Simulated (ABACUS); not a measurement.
# Tc (P6_3/mmc) in ABACUS: settings compared

The runs below take Tc through single point, with LDA, PBE, PBEsol, WC.

All numbers are computed with ABACUS 3.10.1; they aren't measurements. Logs are shortened: lines on timing, memory, paths and dates and some standing lists are left out, and cuts for length are marked.

## Step 1: The structure

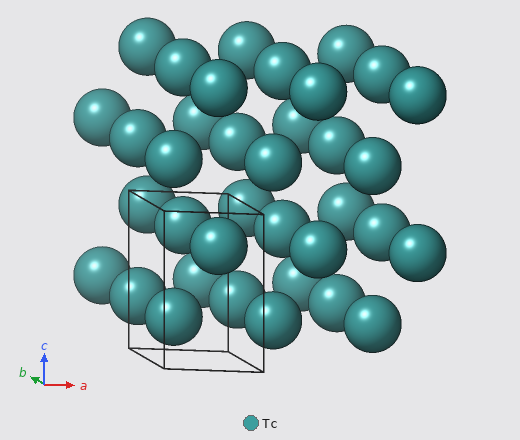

The structure, seen slightly off an axis (technetium teal).

## Step 2: Single point, LDA

INPUT reads:

```
INPUT_PARAMETERS
suffix              Tc
calculation         scf
basis_type          lcao
pseudo_dir          ./
orbital_dir         ./
symmetry            1
dft_functional      pz
ecutwfc             100
pseudo_rcut         7
nspin               1
nbands              19
ks_solver           genelpa
smearing_method     fd
smearing_sigma      0.00367493
scf_thr             1e-07
scf_nmax            100
mixing_type         broyden
mixing_beta         0.7
cal_force           1
cal_stress          1
out_mul             1
```

STRU reads:

```
ATOMIC_SPECIES
Tc 97.9072 Tc_ONCV_PBE-1.2.upf

NUMERICAL_ORBITAL
Tc_confined-atom_7au_3s2p2d1f.orb

LATTICE_CONSTANT
5.1778495815

LATTICE_VECTORS
1.0000000000 0.0000000000 0.0000000000
-0.5000000000 0.8660254038 0.0000000000
0.0000000000 0.0000000000 1.6051094891

ATOMIC_POSITIONS
Cartesian

Tc
0.0
2
0.5000000000 0.2886751346 1.2038321168 1 1 1
0.0000000000 0.5773502692 0.4012773723 1 1 1
```

KPT reads:

```
K_POINTS
0
Gamma
11 11 6 0 0 0
```

Potentials or basis: SG15 ONCV 1.2 PBE, DZP LCAO (the cutoffs set its grid).

Started as:

```console
OMP_NUM_THREADS=1 mpirun -np 4 abacus > log
```

running log:

```text
ABACUS v3.10.1

               Atomic-orbital Based Ab-initio Computation at UStc

 ------------------------------------------------------------------------------------

 READING GENERAL INFORMATION
                           global_out_dir = OUT.Tc/
                           global_in_card = INPUT
                               pseudo_dir = ./
                              orbital_dir = ./
                                    DSIZE = 4
                                    GSIZE = 1

 READING UNITCELL INFORMATION
                                    ntype = 1
                  lattice constant (Bohr) = 5.17785
              lattice constant (Angstrom) = 2.74

 READING ATOM TYPE 1
                               atom label = Tc
                      L=0, number of zeta = 3
                      L=1, number of zeta = 2
                      L=2, number of zeta = 2
                      L=3, number of zeta = 1
             number of atom for this type = 2

                        TOTAL ATOM NUMBER = 2
CARTESIAN COORDINATES ( UNIT =       5.177849581500 Bohr ).
    atom                   x                   y                   z     mag                  vx                  vy                  vz
tauc_Tc1            0.5000000000        0.2886751346        1.2038321168  0.0000        0.0000000000        0.0000000000        0.0000000000
tauc_Tc2            0.0000000000        0.5773502692        0.4012773723  0.0000        0.0000000000        0.0000000000        0.0000000000

                          Volume (Bohr^3) = 192.967
                             Volume (A^3) = 28.5948

 Lattice vectors: (Cartesian coordinate: in unit of a_0)
                   +1                  +0                  +0
                 -0.5           +0.866025                  +0
                   +0                  +0            +1.60511
 Reciprocal vectors: (Cartesian coordinate: in unit of 2 pi/a_0)
                   +1            +0.57735                  -0
                   -0             +1.1547                  -0
                   +0                  -0            +0.62301
 The esolver type has been set to : ksdft_lcao

                PAO radial cut off (Bohr) = 7

 Read in pseudopotential file is Tc_ONCV_PBE-1.2.upf
                     pseudopotential type = NC
          exchange-correlation functional = PBE
                 nonlocal core correction = 0
                        valence electrons = 15
                                     lmax = 2
                           number of zeta = 0
[... 5 lines left out ...]
                           L of projector = 2
                           L of projector = 2
 XC functional updated to : pz
          exchange-correlation functional = PZ
     initial pseudo atomic orbital number = 0

 SETUP THE ELECTRONS NUMBER
            electron number of element Tc = 15
      total electron number of element Tc = 30
            AUTOSET number of electrons:  = 30
                           occupied bands = 15
                                   NLOCAL = 52
                                   NBANDS = 19
                                   NBANDS = 19
                                   NLOCAL = 52

%%%%%%%%%%%%%%%%%%%%%%%%%%%%%%%%%%%%%%%%%%%%%%%%%%%%%%%%%%%%%%%%%%%%%%%%%%%%%%%%%%%%%%%%%%%%%%%%%%%%%%%%%%
 Warning: the number of valence electrons in pseudopotential > 7 for Tc: [Kr] 4d5 5s2
 Pseudopotentials with additional electrons can yield (more) accurate outcomes, but may be less efficient.
 If you're confident that your chosen pseudopotential is appropriate, you can safely ignore this warning.
%%%%%%%%%%%%%%%%%%%%%%%%%%%%%%%%%%%%%%%%%%%%%%%%%%%%%%%%%%%%%%%%%%%%%%%%%%%%%%%%%%%%%%%%%%%%%%%%%%%%%%%%%%

 SETUP THE PLANE WAVE BASIS
 energy cutoff for charge/potential (unit:Ry) = 400
            fft grid for charge/potential = [ 36, 36, 54 ]
                        fft grid division = [ 4, 4, 2 ]
        big fft grid for charge/potential = [ 9, 9, 27 ]
                                     nbxx = 567
                                     nrxx = 18144

 SETUP PLANE WAVES FOR CHARGE/POTENTIAL
                    number of plane waves = 26105
                         number of sticks = 745

 PARALLEL PW FOR CHARGE/POTENTIAL
     PROC   COLUMNS(POT)             PW
        1            187           6531
        2            186           6524
        3            186           6524
        4            186           6526
 --------------- sum -------------------
        4            745          26105
                            number of |g| = 1222
                                  max |g| = 271.57
                                  min |g| = 0

----------- Double Check Mixing Parameters Begin ------------
mixing_type: broyden
mixing_beta: 0.7
mixing_gg0: 1
mixing_gg0_min: 0.1
mixing_ndim: 8
[... 52 lines left out ...]
(for reciprocal lattice: )
                             BRAVAIS TYPE = 4
                     BRAVAIS LATTICE NAME = 04. Hexagonal cell
                                    ibrav = 4
                       right hand lattice = 1
(for k-lattice: )
                             BRAVAIS TYPE = 4
                     BRAVAIS LATTICE NAME = 04. Hexagonal cell
                                    ibrav = 4
                       right hand lattice = 1
                        ROTATION MATRICES = 24
                               nkstot_ibz = 64
K-POINTS REDUCTION ACCORDING TO SYMMETRY
     IBZ    DIRECT_X    DIRECT_Y    DIRECT_Z  WEIGHT  ibz2bz
       1  0.00000000  0.00000000  0.00000000  0.0014       0
       2 -0.09090909  0.09090909  0.00000000  0.0083       1
       3 -0.18181818  0.18181818  0.00000000  0.0083       2
       4 -0.27272727  0.27272727  0.00000000  0.0083       3
       5 -0.36363636  0.36363636  0.00000000  0.0083       4
       6 -0.45454545  0.45454545  0.00000000  0.0083       5
[... 22 lines left out ...]
      29 -0.27272727  0.45454545  0.16666667  0.0331     146
      30  0.45454545  0.36363636  0.16666667  0.0331     147
[... 34 further k points ...]

                               nkstot now = 64
[... K-POINTS DIRECT COORDINATES: 64 rows ...]

           k-point number in this process = 64
       minimum distributed K point number = 64
[... stars of the k points ...]

[... K-POINTS CARTESIAN COORDINATES: 64 rows ...]

[... K-POINTS DIRECT COORDINATES: 64 rows ...]

 SETUP PLANE WAVES FOR WAVE FUNCTIONS
     energy cutoff for wavefunc (unit:Ry) = 100
              fft grid for wave functions = [ 36, 36, 54 ]
                    number of plane waves = 4571
                         number of sticks = 235

 PARALLEL PW FOR WAVE FUNCTIONS
     PROC   COLUMNS(POT)             PW
        1             59           1143
        2             59           1143
        3             58           1142
        4             59           1143
 --------------- sum -------------------
        4            235           4571

 SET NONLOCAL PSEUDOPOTENTIAL PROJECTORS
 max number of nonlocal projetors among all species is 6

 -------------------------------------------
 SELF-CONSISTENT
 -------------------------------------------

 SETUP SEARCHING RADIUS FOR PROGRAM TO SEARCH ADJACENT ATOMS
                  longest orb rcut (Bohr) = 7
   longest nonlocal projector rcut (Bohr) = 2.72
                     search radius (Bohr) = 19.4
              searching radius is (Bohr)) = 19.4
         searching radius unit is (Bohr)) = 5.18
                         PeriodicBoundary = 1
                        Radius(unit:lat0) = 3.75
                                   glayer = [ 6, 6, 4 ]
                             glayer_minus = [ 5, 5, 3 ]

Find the coordinate range of the input atom(unit:lat0).
                                  min_tau = [ -7.5, -4.04, -4.41 ]
                                  max_tau = [ 8, 4.91, 6.02 ]
                                BoxNumber = [ 11, 11, 7 ]

 SETUP EXTENDED REAL SPACE GRID FOR GRID INTEGRATION
                          real space grid = [ 36, 36, 54 ]
                 big cell numbers in grid = [ 9, 9, 27 ]
             meshcell numbers in big cell = [ 4, 4, 2 ]
                        extended fft grid = [ 15, 15, 23 ]
                dimension of extened grid = [ 40, 40, 74 ]
                            UnitCellTotal = 75
              Atom number in sub-FFT-grid = 2
    Local orbitals number in sub-FFT-grid = 52
                                ParaV.nnr = 76726
                                 init_chg = atomic

 LCAO ALGORITHM --------------- ION=   1  ELEC=   1--------------------------------

 Density error is 0.0529548704619
----------------------------------------------------------
     Energy           Rydberg                 eV
----------------------------------------------------------
 E_KohnSham     -322.1589762471      -4383.1977388076
 E_Harris       -325.7008476189      -4431.3873710471
 E_Fermi        1.7092480985         23.2555134356
----------------------------------------------------------
[... 69 lines left out ...]
 Density error is 9.60895622139e-09
----------------------------------------------------------
     Energy           Rydberg                 eV
----------------------------------------------------------
 E_KohnSham     -322.1847199067      -4383.5479992647
 E_KS(sigma->0) -322.1841233450      -4383.5398826274
 E_Harris       -322.1847196207      -4383.5479953735
 E_band         -6.4209331398        -87.3612771782
 E_one_elec     -47.1776199884       -641.8844499214
 E_Hartree      43.2782446255        588.8307263441
 E_xc           -34.9301962245       -475.2497009118
 E_Ewald        -283.3539551959      -3855.2283415011
 E_entropy(-TS) -0.0011931232        -0.0162332745
 E_descf        0.0000000000         0.0000000000
 E_exx          0.0000000000         0.0000000000
 E_Fermi        1.6627081193         22.6223045336
----------------------------------------------------------

 charge density convergence is achieved
 final etot is -4383.5479993 eV
 EFERMI = 22.622304534 eV

 STATE ENERGY(eV) AND OCCUPATIONS    NSPIN == 1
 1/64 kpoint (Cartesian) = 0.0000 0.0000 0.0000 (825 pws)
       1       -44.0846     0.00275482
       2       -43.8401     0.00275482
       3       -16.6527     0.00275482
       4       -15.5176     0.00275482
       5       -15.5176     0.00275482
       6       -15.3269     0.00275482
[... 104 lines left out ...]
       6       -15.8031      0.0165289
[... 11 lines left out ...]
      18        26.0274    4.38611e-32
      19        27.2729    6.65883e-43

[... levels at 58 further k points ...]

 correction force for each atom along direction 1 is 2.01587e-11
 correction force for each atom along direction 2 is -2.58084e-11
 correction force for each atom along direction 3 is 5.20896e-09
------------------------------------------------------------------------------------------
 TOTAL-FORCE (eV/Angstrom)
------------------------------------------------------------------------------------------
                       Tc1         0.0000000000         0.0000000000         0.0000000000
                       Tc2         0.0000000000         0.0000000000         0.0000000000
------------------------------------------------------------------------------------------

----------------------------------------------------------------
 TOTAL-STRESS (KBAR)
----------------------------------------------------------------
       -80.9852884305        -0.0000000000         0.0000000000
        -0.0000000000       -80.9852884276         0.0000000000
         0.0000000000         0.0000000000       -89.1703784759
----------------------------------------------------------------
 TOTAL-PRESSURE: -83.713652 KBAR

 --------------------------------------------
 !FINAL_ETOT_IS -4383.5479992646751271 eV
 --------------------------------------------
```

Wall time 15 s (4 MPI ranks of AMD EPYC (Zen 3), shared host); peak memory 0.4 GiB.

What came out:

```yaml
Free_energy: -4383.5480 eV
Pressure: -8.4 GPa
Band_gap_on_the_k_mesh: none (metal or under the smearing width)
```

Stress tensor (GPa, compression positive):
```
-8.10  0.00  0.00
 0.00 -8.10  0.00
 0.00  0.00 -8.92
```

Caveat: the atomic orbitals were generated for these runs and aren't a published set; the potentials were made for another functional, which shifts forces and pressure; the basis of atomic orbitals isn't converged, which shifts pressures, moduli and gaps.

## Step 3: Single point, PBE

Changes to INPUT since step 2:

```diff
@@ -7,3 +7,3 @@
 symmetry            1
-dft_functional      pz
+dft_functional      pbe
 ecutwfc             100
```

STRU is that of step 2.

KPT is that of step 2.

Potentials or basis: SG15 ONCV 1.2 PBE, DZP LCAO (the cutoffs set its grid).

Started as:

```console
OMP_NUM_THREADS=1 mpirun -np 4 abacus > log
```

Run time: 15 s. Hardware: 4 MPI ranks of AMD EPYC (Zen 3), shared host; peak memory 0.4 GiB.

It converged, with:

| Quantity | Value |
| --- | --- |
| Free energy | -4387.7405 eV |
| Pressure | 5.1 GPa |
| Band gap on the k mesh | none (metal or under the smearing width) |

Stress tensor (GPa, compression positive):
```
5.28 0.00 0.00
0.00 5.28 0.00
0.00 0.00 4.69
```

Levels at points of the mesh, in eV from the Fermi level:
| k point | band 12 | band 13 | band 14 | band 15 | band 16 | band 17 | band 18 | band 19 |
| --- | --- | --- | --- | --- | --- | --- | --- | --- |
| (0.00, 0.00, 0.00) | -1.54 | -1.47 | -0.80 | -0.80 | -0.11 | -0.11 | 1.68 | 2.55 |
| (0.00, 0.00, 0.50) | -1.89 | -1.66 | -1.66 | -1.66 | -1.66 | 1.87 | 1.87 | 1.87 |

Caveat: the atomic orbitals were generated for these runs and aren't a published set; the basis of atomic orbitals isn't converged, which shifts pressures, moduli and gaps.

[end of part 1 of 2]
